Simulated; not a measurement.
# CuPt: 5 runs along one coordinate

System: CuPt (R-3m, 2 atoms in the cell).
Method: Kohn-Sham DFT of a periodic cell, PBEsol, all-electron LAPW, scalar-relativistic, no spin polarisation.

The 5 runs differ only in the geometry, by a strain of the cell at fixed fractional positions. Against run 3, the strain is εxx = η and εyy = η. The structure derives from a Materials Project entry.

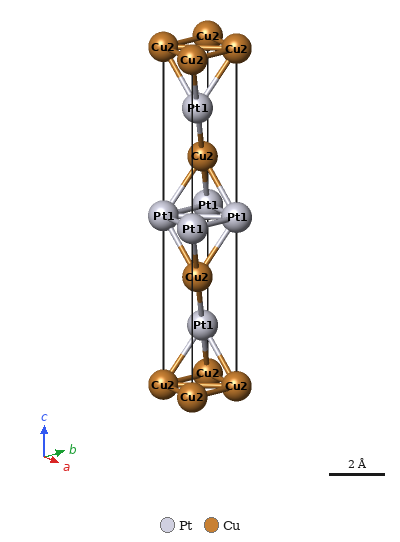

Figure 1. The structure of run 3 (ball-and-stick view of the cell 3 times as large as that of the calculation, set on its symmetry axes, seen slightly off an axis; atoms are numbered from 1 in the order of the input).

## Input of run 3
```yaml
crystal:
  lattice:
    - [1.3622969706, 0.7865225227, 4.24445499]
    - [-1.3622969706, 0.7865225227, 4.24445499]
    - [0.0, -1.5730450454, 4.24445499]
  atoms:
    - { symbol: Pt, position: [0.5, 0.5, 0.5] }
    - { symbol: Cu, position: [0.0, 0.0, 0.0] }
kpoints:
  mp_grid: { grid: [11, 11, 11] }
scf:
  occupations: { method: fermi_dirac, width: 0.05 }
hamiltonian:
  xc: pbesol
  pseudopotentials: { kind: all_electron, lapw: { basis_error: 0.001 } }
output:
  forces: true
  stress: true
  eigenvalues: true
```

Command:
```bash
dft run input.yaml --threads 1 --pin off --max-ram 3072MiB --backend cpu --events-out ev --progress --plain --runs-dir out
```

Run 2 differs from it as follows:
```diff
-    - [1.3622969706, 0.7865225227, 4.24445499]
-    - [-1.3622969706, 0.7865225227, 4.24445499]
-    - [0.0, -1.5730450454, 4.24445499]
+    - [1.3350510312, 0.7707920722, 4.24445499]
+    - [-1.3350510312, 0.7707920722, 4.24445499]
+    - [0.0, -1.5415841445, 4.24445499]
```

## Results, with one run withheld

```csv
run,strain parameter η (%),"free energy per atom, from the lowest run given (meV)",pressure (GPa)
1,−4.0000,54.06,18.33
2,−2.0000,?,?
3,0.0000,0.00,−3.90
4,2.0000,29.86,−11.37
5,4.0000,87.01,−17.02
```

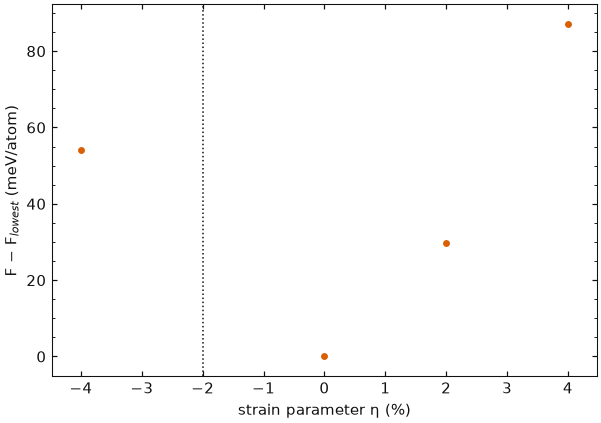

Figure 2. Free energy per atom of the runs given; the dotted line marks run 2.

What should run 2 give?

A quadratic polynomial in the coordinate, fitted to the 4 runs given, misses them by at most 2.32 meV per atom. With x = η − 0.5000, it reads F = 4.9519 + 8.5816 x + 4.3178 x² (meV per atom). At run 2 it gives 10.48 meV per atom, and the run itself gives 5.00. The fit has its minimum at η = −0.4937 %.

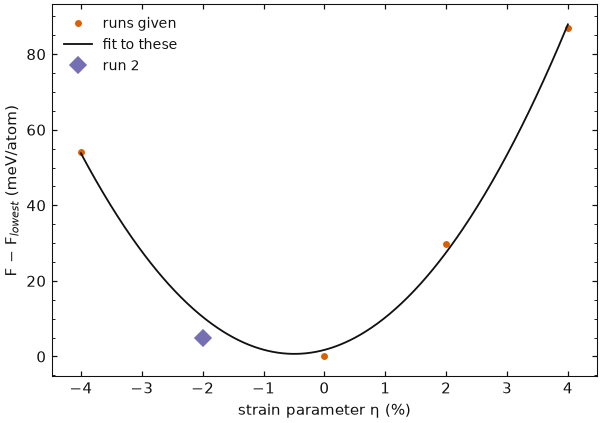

Figure 3. The fit and the withheld run.

## Output, shortened to warnings, some set-up lines, iterations and results (run 2)
```
Basis set: ecut = 295.45526707754414 eV, 317 PW (Γ), FFT grids on a1−a3, a2−a3, a3, exchange–correlation at level 2
Symmetry: 12 space group operations
k-points: 146 of 1331
Initial density: superposition of atomic densities (chi_scale 0.1, normalization cell, long waves kept (reshape's long-wave potential 0.00 eV rms))
[...]
SCF iter   1: F=—  HF=-545817.635310 eV  |F-HF|=—  |Δ(HF+E_count)|=         —  Δρ=4.40e-2  dr2=3.75e-1  ethr=6.14e-4  ⟨swp⟩=2.4  Hψ=34575  notcnv=0
SCF iter   2: F=—  HF=-545819.265377 eV  |F-HF|=—  |Δ(HF+E_count)|=    1.63e0  Δρ=4.45e-2  dr2=1.23e0  ethr=6.14e-4  ⟨swp⟩=3.0  Hψ=17888  notcnv=0
SCF iter   3: F=—  HF=-545816.570492 eV  |F-HF|=—  |Δ(HF+E_count)|=    2.69e0  Δρ=1.67e-2  dr2=1.40e-1  ethr=6.14e-4  ⟨swp⟩=2.5  Hψ=15928  notcnv=0
SCF iter   4: F=—  HF=-545816.388625 eV  |F-HF|=—  |Δ(HF+E_count)|=   1.82e-1  Δρ=1.23e-2  dr2=6.65e-2  ethr=2.29e-4  ⟨swp⟩=2.0  Hψ=16523  notcnv=0
SCF iter   5: F=—  HF=-545816.345566 eV  |F-HF|=—  |Δ(HF+E_count)|=         —  Δρ=4.74e-3  dr2=5.52e-3  ethr=9.05e-6  ⟨swp⟩=2.0  Hψ=26540  notcnv=0
SCF iter   6: F=—  HF=-545816.343404 eV  |F-HF|=—  |Δ(HF+E_count)|=   2.16e-3  Δρ=2.61e-3  dr2=1.77e-3  ethr=9.05e-6  ⟨swp⟩=2.0  Hψ=15661  notcnv=0
SCF iter   7: F=—  HF=-545816.343326 eV  |F-HF|=—  |Δ(HF+E_count)|=   7.78e-5  Δρ=9.50e-4  dr2=3.38e-4  ethr=2.90e-6  ⟨swp⟩=2.0  Hψ=15658  notcnv=0
SCF iter   8: F=—  HF=-545816.343216 eV  |F-HF|=—  |Δ(HF+E_count)|=   1.11e-4  Δρ=5.73e-4  dr2=2.07e-4  ethr=5.55e-7  ⟨swp⟩=2.0  Hψ=15661  notcnv=0
SCF iter   9: F=—  HF=-545816.343095 eV  |F-HF|=—  |Δ(HF+E_count)|=   1.21e-4  Δρ=2.70e-4  dr2=4.34e-5  ethr=3.39e-7  ⟨swp⟩=2.0  Hψ=15661  notcnv=0
SCF iter  10: F=—  HF=-545816.343061 eV  |F-HF|=—  |Δ(HF+E_count)|=   3.34e-5  Δρ=8.70e-5  dr2=4.74e-6  ethr=7.12e-8  ⟨swp⟩=2.0  Hψ=15660  notcnv=0
SCF iter  11: F=—  HF=-545816.343058 eV  |F-HF|=—  |Δ(HF+E_count)|=   3.06e-6  Δρ=1.17e-5  dr2=5.22e-8  ethr=7.78e-9  ⟨swp⟩=2.0  Hψ=15660  notcnv=0
SCF iter  12: F=-545816.343058 eV  HF=-545816.343058 eV  |F-HF|=4.76e-8  |Δ(HF+E_count)|=   1.93e-8  Δρ=5.29e-6  dr2=1.47e-8  ethr=8.55e-11  ⟨swp⟩=2.0  Hψ=15660  notcnv=0
SCF 1 converged in 12 iterations: F = -545816.343058 eV  dr2 = 1.47e-8
SCF converged after 12 iterations
Free energy (F): -545816.343058 eV
Harris-Foulkes:  -545816.343058 eV  (|F-HF|=4.76e-8)
Internal energy: -545816.331848 eV  (E = F + TS)
E sigma→0 (E₀):  -545816.337453 eV
Entropy (-TS):   -0.011211 eV (-5.605 meV/atom)
Fermi energy:    23.855578 eV
--- Per-component energies (eV) ---
  E_band       = -3728.632168
  E_kinetic    = 614447.959854
  E_xc         = -11358.158164
  E_electrostatic = -1148906.133538  (all electrons and nuclei)
  E_smearing   = -0.011211  (= −TS)
  E_closure    = 0.000000  (closes the sum)
  E_atoms      = -545804.741599  (free atoms, spherical and without spin; not in F)
  Σ components = -545816.343058   (vs F -545816.343058, Δ=0.00e0)
  Basis errors (estimates in eV, not in F): energy 2.3e-4 per atom: plane waves 1.8e-4 (9.4e-5 summed), levels above the bands 1.8e-140, relativity 3.4e-8, radial functions 4.7e-5, core shells 3.4e-7; eigenvalues (radial functions only) 1.3e-6; not estimated: angular momenta, meshes, grids; target …
--- Forces (eV/Å), atoms counted from 1 ---
  atom   1  Pt    -0.00000000     0.00000000     0.00000000
  atom   2  Cu     0.00000000     0.00000000     0.00000000
  max |Σ_I F_I| component: 2.63e-31 eV/Å
--- Stress (GPa, compression-positive) ---
        7.614437       0.000000       0.000000
        0.000000       7.614437       0.000000
        0.000000       0.000000       2.230643
  P = ⅓ Tr σ = 5.8198 GPa (58.198 kbar)
```

Notes: Spin–orbit coupling is left out, which matters for Pt.

Timing: 5 timed runs behind this (PBEsol single point; inputs of 2 atoms) took 59 to 67 s of wall time each (median 59 s), on one thread of Arm Neoverse V2. The hosts were shared, and the program was a development build.
